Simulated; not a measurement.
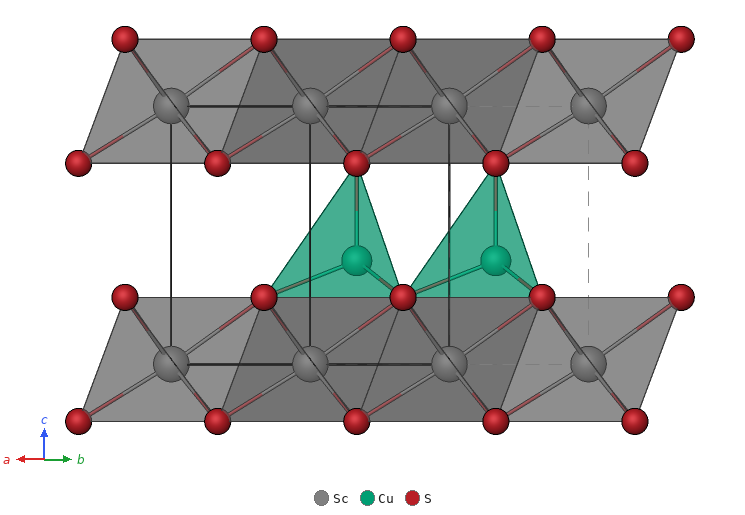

The crystal in a polyhedral representation, seen along [110]. A block of 1×2×1 cells is shown, with one conventional unit cell in solid outline. Some atoms of the next cells are drawn as well.

The box has a = 3.770 Å, b = 3.770 Å, c = 6.060 Å, α = 90.00°, β = 90.00°, γ = 120.00°.

Pairs joined by sticks: Cu–S up to 2.92 Å, S–Sc up to 3.30 Å (cut-off distances).

The composition is ScCuS2.

Describe the environment of the Sc atoms.

Six S in an octahedral arrangement at about 2.6 to 2.7 Å.

What surrounds each Cu atom?

Four S in a tetrahedral arrangement at about 2.3 Å.

What kind of network do the bonds form?

The bonds build a three-dimensional framework.

It goes back to a structure based on an entry of the Crystallography Open Database. It was relaxed at fixed volume with the program, DFT r2SCAN, scalar-relativistic, plane waves, PAW.

Time and hardware: the r2SCAN fixed-volume relaxation behind this (4 atoms in its input) took 1.9 min (wall time) on one thread of Arm Neoverse V2. The host was shared, so the time is rough. The program was a development build.
